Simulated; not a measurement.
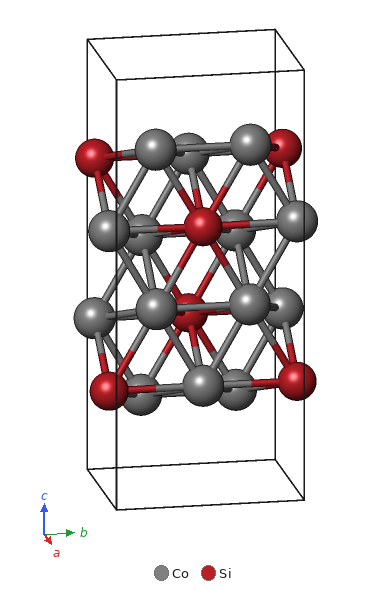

This ball-and-stick model is shown slightly off an axis. Atoms at the boundary of the conventional unit cell (the box) are drawn once for each face, edge or corner they touch. Cell: a = 3.98 Å, b = 4.98 Å, c = 11.63 Å, α = 90.00°, β = 90.00°, γ = 90.00°.

Provenance: a structure listed in the Materials Project. The crystal was then opened or pressed together across a cut. It went into a calculation with the program.

Question: Describe the crystal.

Answer: It has the composition Co3Si. The symmetry is that of Pmma (No. 51), on a primitive orthorhombic lattice. The cell has 16 atoms, namely 12 Co, 4 Si. Si takes two kinds of site: 2e with ten Co at about 2.4 Å; 2f with twelve Co in an anticuboctahedral arrangement at about 2.4 Å. Neighbours within bonding distance: Co 8 to 12 (mean 10.3). The contacts within bonding distance build Co3Si layers parallel to (001).

Calculation details: DFT PBE, scalar-relativistic, plane waves, PAW; wavefunction cutoff 420 eV, k-points about 0.16 Å⁻¹ apart, Gaussian smearing of 0.15 eV, collinear spins.

Question: Which atoms carry magnetic moments in this run, and how do they order?

Answer: The state reached is ferromagnetic. Sizes: Co 1.0 to 1.5 μB; net moment 14.5 μB in the run's cell of 16 atoms.

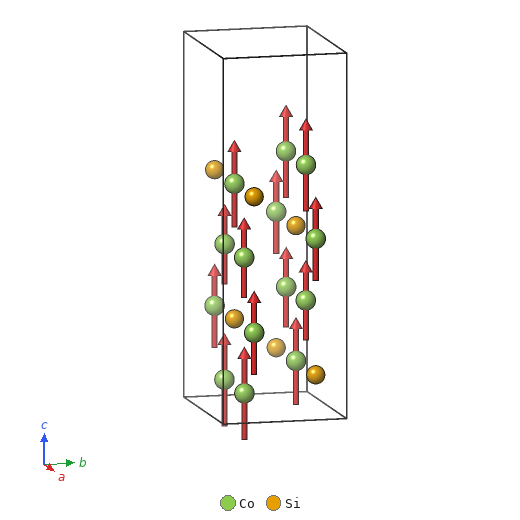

Site moments above 0.25 μB as arrows, small induced ones on non-metal atoms left out (red along the largest or up, blue against, purple across). The run's cell of 16 atoms is drawn, so axes and origin can differ from the first picture.

Question: What is the band gap, if any?

Answer: No gap: in this calculation bands cross the Fermi level.

Question: Do the forces and the stress vanish for this geometry?

Answer: No. The largest force is 0.71 eV/Å, on Co. The pressure is -3.6 GPa, so the cell would contract.

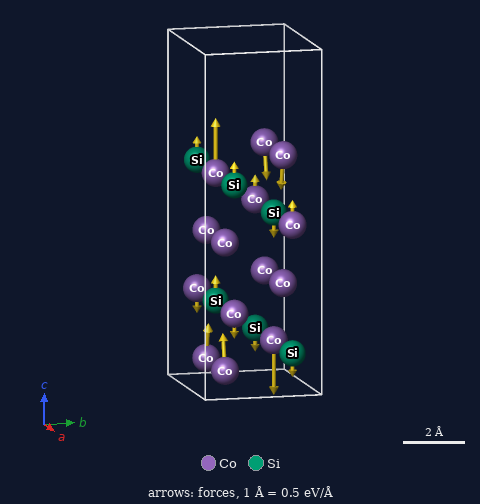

The forces as arrows. The run's cell of 16 atoms is drawn, so axes and origin can differ from the first picture.

Run time: the PBE single point behind this (16 atoms in its input) took 3.7 min (wall time) on 2 threads of AMD EPYC 9R45 (Zen 5), with a peak memory of 3.6 GiB. Launch command: `dft run input.yaml --threads 2 --pin off --max-ram 5120MiB --backend cpu --events-out ev --progress --plain --runs-dir out`. The host was shared, so the time is rough. The program was a development build.
